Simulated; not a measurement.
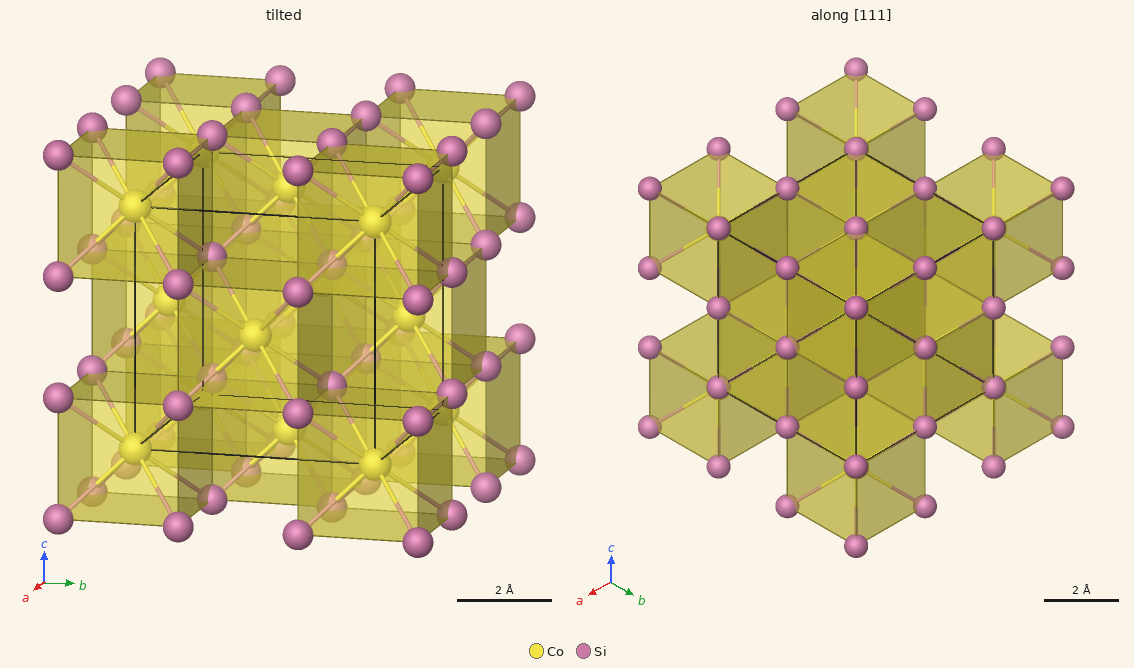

A polyhedral rendering, viewed slightly off an axis and along [111]. The wireframe shows the conventional unit cell. A few atoms beyond the faces are included.

What can be read from this drawing?

The stoichiometry is CoSi$_{2}$. Space group: Fm-3m (No. 225). Lattice: face-centred cubic. The structure is of the kind named fluorite (CaF₂ type). The cell comprises 4 formula units: 4 Co, 8 Si. The polyhedra are CoSi8 cubes; they share edges. Each Co has eight Si in a cubic arrangement at about 2.3 Å. Si is linked to four Co in a tetrahedral arrangement at about 2.3 Å. The bonds build a three-dimensional framework.

The structure comes from a structure as deposited in the Crystallography Open Database. It was relaxed with the program, DFT PBEsol, scalar-relativistic, plane waves, PAW under a constraint or pressure on the cell, so some stress remains.

The run behind this (3 atoms in its input) took 13 s on one thread of virtual AMD Turin (Zen 5), with a peak memory of 0.42 GiB. The host was shared with other jobs. The program was a development build.
